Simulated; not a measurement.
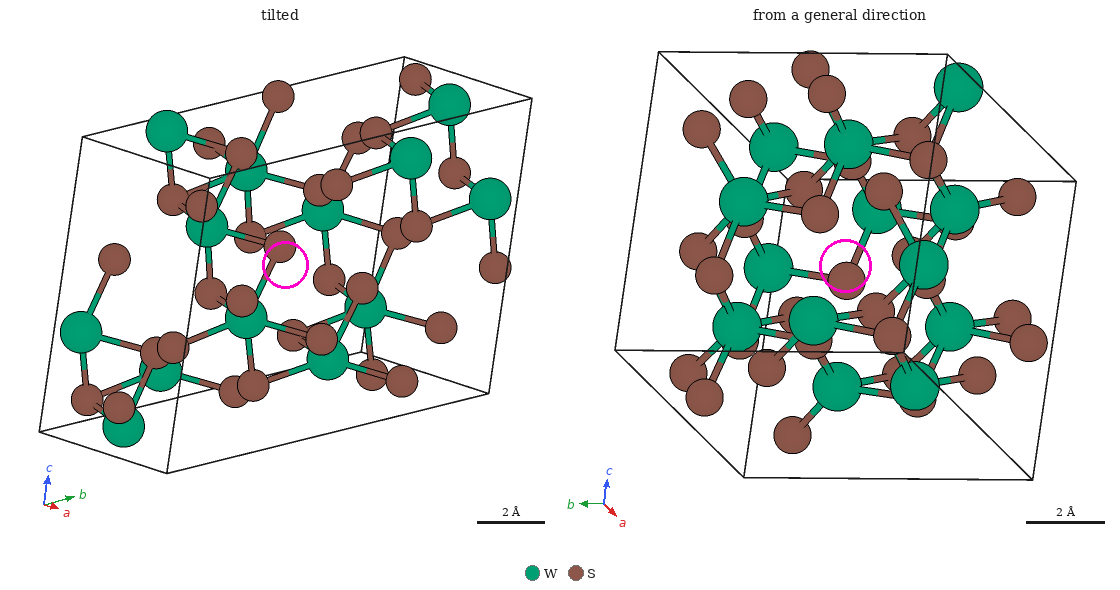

The crystal in a ball-and-stick representation, seen slightly off an axis and from a general direction. The supercell is outlined; an atom on or near a face, edge or corner is repeated at each equivalent position. The host is WS$_{2}$, in a cell of 39 sites, and the cell is neutral. A ring marks the defect's site.

**Describe the defect.**

A tungsten vacancy. Around the empty site lie six S at about 2.5 Å.

Run with DFT PBE, scalar-relativistic, plane waves, PAW and these settings: a cutoff energy of 420 eV, k-mesh 2×2×2, Gaussian smearing of 0.01 eV, collinear spins.

**Is a magnetic moment found?**

No net moment in this solution.

The atoms were relaxed in the host's cell with the program, DFT PBE, scalar-relativistic, plane waves, PAW.

Timing: the PBE relaxation behind this (38 atoms in its input) took 3.2 min (wall time) on 4 threads of Arm Neoverse V1, with a peak memory of 3.6 GiB. The machine was shared, so the time is rough. The program was a development build.
